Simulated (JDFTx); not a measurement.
# WC: 7 runs along one coordinate

System: WC (2 atoms in the cell).
Method: Kohn-Sham DFT of a periodic cell, PBEsol, PseudoDojo-SR-PBEsol-0.4.1-standard, no spin polarisation (JDFTx 1.7.0 (patched build)).

The 7 runs differ only in the geometry, by an even scaling of the cell at fixed fractional positions. The structure derives from an entry of the Crystallography Open Database.

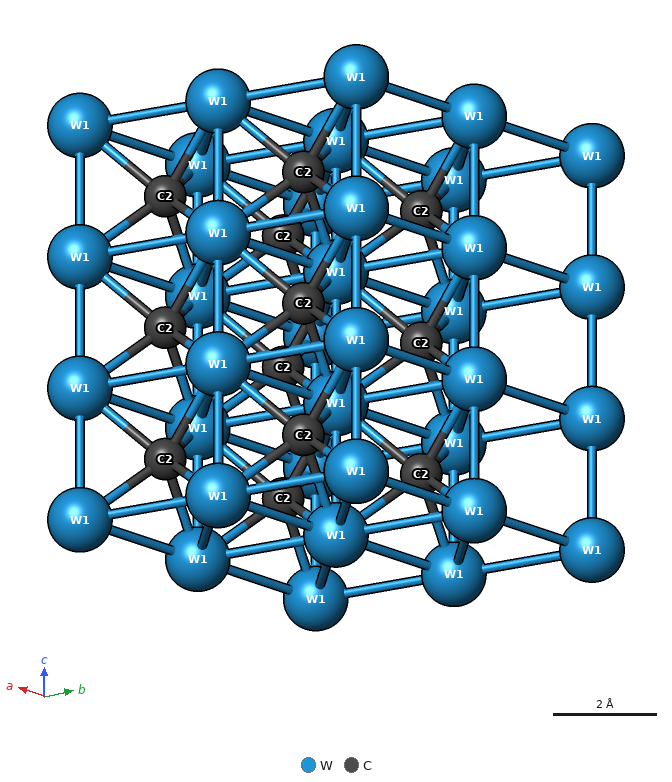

Figure 1. The structure of run 4 (ball-and-stick view of the cell of the calculation, repeated 2 × 2 × 3, seen at an oblique angle; atoms are numbered from 1 in the order of the input). An atom can appear more than once, as a periodic image.

**Input of run 4**
```
lattice \
    5.4924889812    -2.7462444906     0.0000000000 \
    0.0000000000     4.7566349877     0.0000000000 \
    0.0000000000     0.0000000000     5.3603971251
coords-type Lattice
ion W      0.0000000000     0.0000000000     0.0000000000 1
ion C      0.6666666667     0.3333333333     0.5000000000 1

ion-species pseudo/W.upf
ion-species pseudo/C.upf
elec-cutoff 41 328
elec-ex-corr gga-PBEsol
kpoint-folding 10 10 9
elec-smearing Fermi 0.0018374661
elec-n-bands 15
electronic-SCF nIterations 100 energyDiffThreshold 1e-09
electronic-minimize nIterations 30 energyDiffThreshold 1e-7
forces-output-coords Cartesian

dump-name run.$VAR
dump End Ecomponents EigStats BandEigs Kpoints Forces Stress
```

Command:
```bash
jdftx -c 1 -i WC.in -o WC.out
```

Run 3 differs from it as follows:
```diff
-    5.4924889812    -2.7462444906     0.0000000000 \
-    0.0000000000     4.7566349877     0.0000000000 \
-    0.0000000000     0.0000000000     5.3603971251
+    5.4556255283    -2.7278127642     0.0000000000 \
+    0.0000000000     4.7247103012     0.0000000000 \
+    0.0000000000     0.0000000000     5.3244202215
```

**Results, with one run withheld**

| run | volume per atom (Å³) | free energy per atom, from the lowest run given (meV) | pressure (GPa) |
| --- | --- | --- | --- |
| 1 | 9.754 | 40.06 | 24.97 |
| 2 | 9.961 | 14.38 | 14.61 |
| 3 | 10.169 | ? | ? |
| 4 | 10.376 | 0.00 | −3.12 |
| 5 | 10.584 | 8.87 | −10.67 |
| 6 | 10.791 | 27.02 | −17.46 |
| 7 | 10.999 | 53.51 | −23.56 |

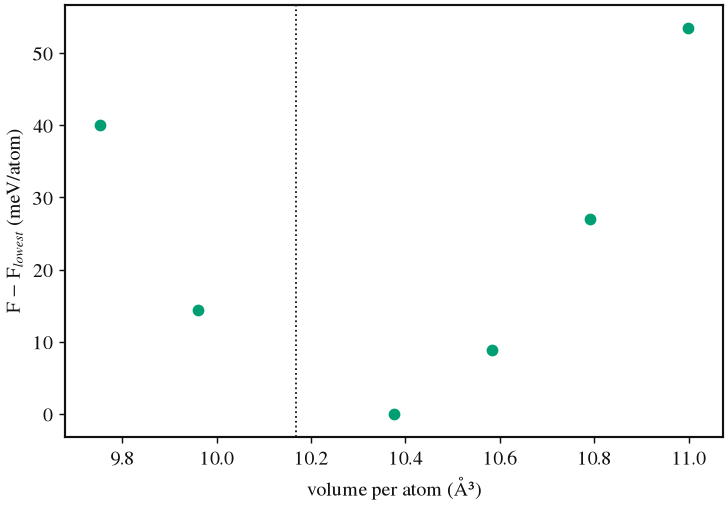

Figure 2. Free energy per atom of the runs given; the dotted line marks run 3.

Estimate the energy of run 3 from the others.

A cubic polynomial in V^(−2/3) (the Birch–Murnaghan form), fitted to the 6 runs given, misses them by at most 0.03 meV per atom. With x = V^(−2/3) − 0.20995 Å⁻², it reads F = 0.39205 − 1732.5 x + 6.6397e+05 x² + 5.8773e+05 x³ (meV per atom). At run 3 it gives 1.42 meV per atom, and the run itself gives 1.45. The slope of the fit gives a pressure −dF/dV of 5.37 GPa there, and the run prints 5.27 GPa. The two needn't agree exactly: the fit is approximate, and the printed stress carries an error of its own. The fit has its minimum at 10.299 Å³ per atom, where V d²F/dV² gives 411 GPa. Cell shape and fractional positions are held, so this is the stiffness under even scaling; the relaxed bulk modulus wasn't computed.

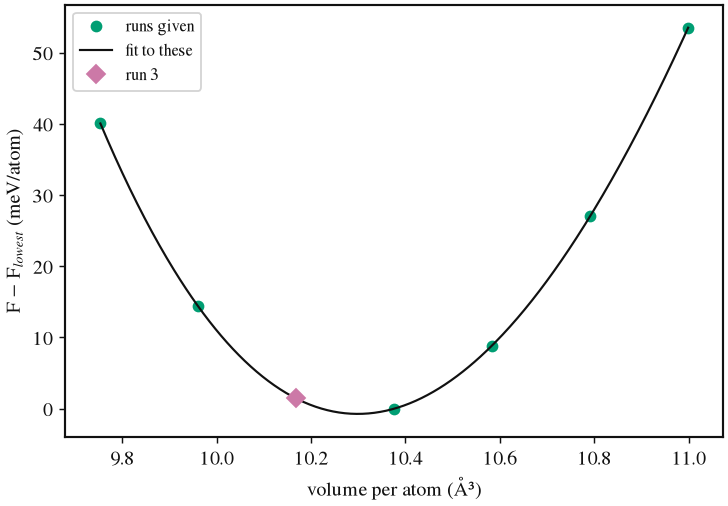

Figure 3. The fit and the withheld run.

**Some lines of the output (run 3)**
```
[...]
unit cell volume = 137.244
     Etot =      -74.8252217051907422
        F =      -74.8252886496881189
	HOMO-LUMO gap: +0.003847
	Optical gap  : +0.023737 at state 8 ( [ +0.000000 +0.100000 +0.333333 ] spin 0 )
```

Notes: Spin–orbit coupling is left out, which matters for W.

Time and hardware: 7 timed runs behind this (PBEsol equation of state; inputs of 2 atoms) needed 31 to 44 s of wall time each (median 33 s), on one thread of Intel Xeon 6975P-C (Granite Rapids). The hosts were shared with other jobs.
